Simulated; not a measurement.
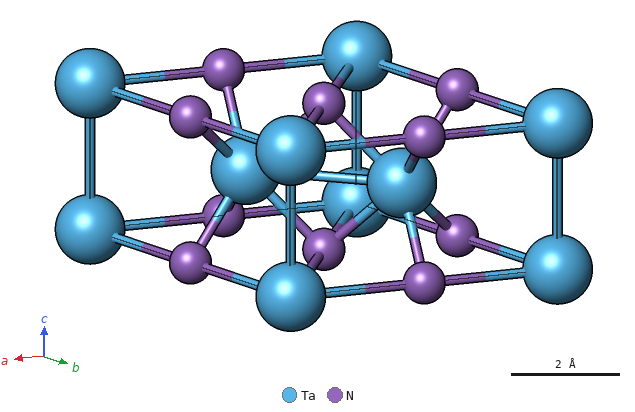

View from a general direction, drawn as a ball-and-stick model. Atoms at the boundary of the conventional unit cell (the box) are drawn once for each face, edge or corner they touch.

The box has a = 5.185 Å, b = 5.185 Å, c = 2.908 Å, α = 90.00°, β = 90.00°, γ = 120.00°.

Question: What is the chemical formula?

Answer: TaN. The cell holds 3 Ta, 3 N, counting shared atoms by their share.

Question: What space-group symmetry does the structure have?

Answer: P6/mmm (No. 191), with Ta on 1a, Ta on 2d and N on 3f.

The cell started as a structure as deposited in the Crystallography Open Database. Earlier steps of the study, as a rule a relaxation of our own, may have changed the cell and positions, so they can lie some per cent off the listed ones. An electronic-structure calculation with the program was run on it.

A run of the PBEsol single point behind this (6 atoms in its input) took 9.9 s of wall time on one thread of Intel Xeon at 2.5 GHz (Skylake/Cascade Lake), with a peak memory of 0.36 GiB. The host was shared, and the program was a development build.
